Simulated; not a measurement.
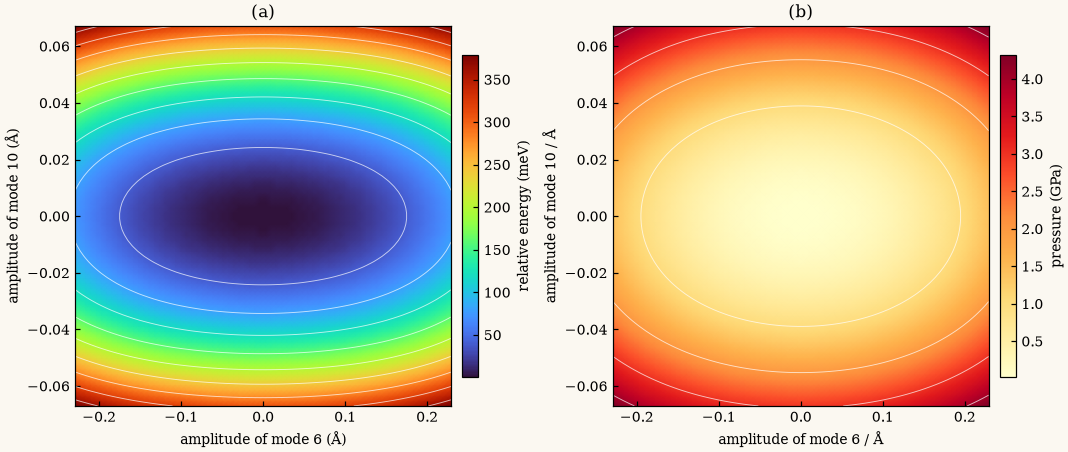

BN (P6_3/mmc, No. 194; 4 atoms in the cell). The energy is mapped over two normal modes frozen in (zone-centre modes of the 4-atom cell of this scan). First axis: amplitude of mode 6 (113 cm⁻¹), largest displacement. Second axis: amplitude of mode 10 (1386 cm⁻¹), largest displacement. Nothing is relaxed (the cell and all other modes fixed). The scan uses a 9 × 9 grid; 25 points were computed and 56 follow by symmetry. Points are written as (first, second). All energies are given in meV per cell relative to the lowest grid point. Level of theory: DFT LDA, scalar-relativistic, plane waves, PAW. Settings: cutoff 520 eV, k-mesh 12×12×4 in the order of the run's cell vectors, gaussian smearing 0.05 eV, no spin polarisation.

Panel (a) is the energy; panel (b) is the computed pressure, in GPa.

Drawn: a smooth colour map with a few white contour lines. Between grid points the surface is interpolated.

Q: How does the pressure vary over the map, and what is it at the lowest grid point?

A: It runs from 0.02 GPa at (0.000 Å, 0.000 Å) to 4.32 GPa at (−0.229 Å, −0.067 Å). At the lowest grid point, (0.000 Å, 0.000 Å), it is 0.02 GPa.

```tsv
second ↓, first →	−0.229	−0.172	−0.115	−0.057	0.000	0.057	0.115	0.172	0.229
0.067	4.32	3.68	3.26	3.01	2.94	3.01	3.26	3.68	4.32
0.050	3.05	2.41	1.98	1.74	1.66	1.74	1.98	2.41	3.05
0.034	2.14	1.49	1.07	0.82	0.74	0.82	1.07	1.49	2.14
0.017	1.59	0.95	0.52	0.28	0.20	0.28	0.52	0.95	1.59
0.000	1.41	0.77	0.34	0.10	0.02	0.10	0.34	0.77	1.41
−0.017	1.59	0.95	0.52	0.28	0.20	0.28	0.52	0.95	1.59
−0.034	2.14	1.49	1.07	0.82	0.74	0.82	1.07	1.49	2.14
−0.050	3.05	2.41	1.98	1.74	1.66	1.74	1.98	2.41	3.05
−0.067	4.32	3.68	3.26	3.01	2.94	3.01	3.26	3.68	4.32
```

PAW datasets: the set soft_1.

The run behind this (4 atoms in its input) took 12 min (wall time) on one thread of Arm Neoverse N1. The command was `dft run input.yaml --threads 1 --pin off --max-ram 2048MiB --backend cpu --events-out ev --progress --plain --runs-dir out`. The host was shared, and the program was a development build.
